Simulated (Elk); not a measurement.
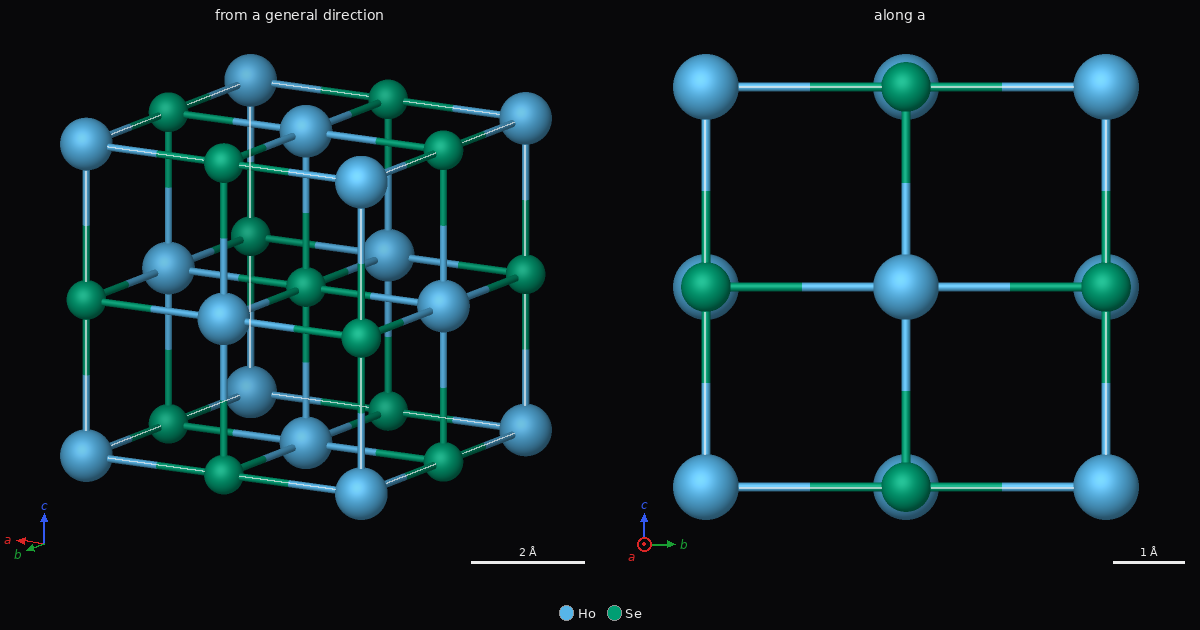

Ball-and-stick drawing of the structure, looking from a general direction and along the a axis. The parallelepiped is the conventional unit cell.

Contacts drawn as bonds: Ho–Se up to 3.58 Å (cut-off distances).

What is the formula unit?

HoSe. The cell holds 4 Ho, 4 Se, counting shared atoms by their share.

State the space group and its number.

Fm-3m (No. 225), with Ho on 4a and Se on 4b.

Structure type?

Rock salt (NaCl type).

In how many dimensions do the bonds extend?

The bonds build a three-dimensional framework.

Starting structure: a structure as deposited in the Crystallography Open Database. Earlier steps of the study may have refined or changed the cell and positions. It was set up as input for a calculation with Elk.

Cost: the Elk run behind this (2 atoms in its input) was stopped at its time limit after 2.2 min of wall time on one thread (processor not recorded). Command: `OMP_NUM_THREADS=1 elk`.
